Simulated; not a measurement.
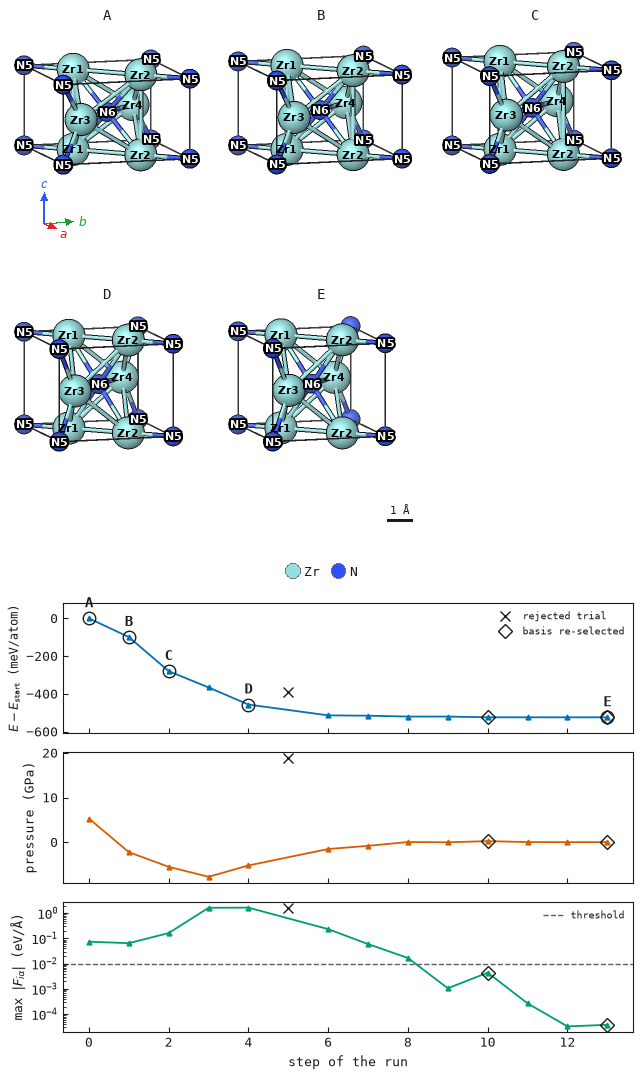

Frames of a relaxation of solid Zr₂N (set up in P4_2/mnm), marked on the history of the run. Style: ball-and-stick. Shown: the cell of the calculation, slightly off an axis.

Case: relaxed kmesh: [1, 1, 1] Gamma-centred.

Level of theory: DFT PBEsol, scalar-relativistic, plane waves, PAW. Set-up: plane-wave cutoff 420 eV; k-point mesh 1 × 1 × 1; occupations gaussian; smearing width 0.1 eV; no spin polarisation; cell and atoms relaxed; force threshold 0.01 eV/Å; at most 60 steps.

Q: What happens along the run?

A: The energy falls by 524 meV per atom in 10 accepted moves (13 points after the start). Largest force component: 0.074 eV/Å at the start, under 0.0001 eV/Å at the end. Pressure: 5.30 GPa at the start and 0.01 GPa at the end. The line search rejected the trial step at point 5 of the run, counted from 0. At 2 points the geometry stayed and the basis and grid were re-selected for the new cell (energy shift of 3.9 meV per atom at most each time). The largest moves relative to the cell, 0.033 Å, are those of Zr1, Zr2, Zr3 and Zr4. Zr3 goes along [−1 1 0]. N stays in place. The volume changes by −8.4 %, with a = b 5.413 → 4.806 Å (−11.2 %), c 3.308 → 3.844 Å (+16.2 %). Near-neighbour distances that change, for instance: Zr1–Zr1 3.308 → 3.844 Å, Zr1–Zr2 3.892 → 3.444 Å, Zr1–N5 2.267 → 1.979 Å, Zr1–Zr2 (another image) 3.121 → 2.838 Å. Bond angles that change, for instance: Zr3–N5–Zr4 86.7° → 72.9°, Zr3–N5–Zr3 93.3° → 107.1°. The space group stays P4_2/mnm (No. 136). The run took 8.8 s on 1 thread of Arm Neoverse V1, on a shared host, peak memory 0.3 GiB. Energy changes below include the shifts from bases selected anew. From step 0 to 1: Zr atoms move most (0.02 Å), volume +2.6 %, energy −99.0 meV per atom. From step 1 to 2: Zr atoms move most (0.02 Å), volume −1.2 %, energy −181 meV per atom. From step 2 to 4: volume −7.6 %, energy −177 meV per atom. From step 4 to 13: Zr atoms move most (0.06 Å), volume −2.1 %, energy −67.5 meV per atom.

```tsv
step	E − E(0), meV/atom	largest force component, eV/Å	pressure, GPa	volume, Å³/atom	note
0	0.00	0.0743	5.30	16.153	
1	-99.01	0.0649	-2.23	16.570	
2	-279.60	0.1629	-5.51	16.370	
3	-365.85	1.6303	-7.76	15.941	
4	-456.64	1.6560	-5.21	15.118	
5	-389.61	1.6529	18.85	13.717	rejected
6	-513.79	0.2333	-1.53	14.869	
7	-515.60	0.0598	-0.82	14.870	
8	-520.15	0.0168	0.03	14.772	
9	-520.15	0.0011	-0.03	14.774	
10	-524.07	0.0044	0.23	14.774	same geometry, new basis
11	-524.11	0.0003	0.02	14.795	
12	-524.11	0.0000	0.00	14.797	
13	-524.11	0.0000	0.01	14.797	same geometry, new basis
```
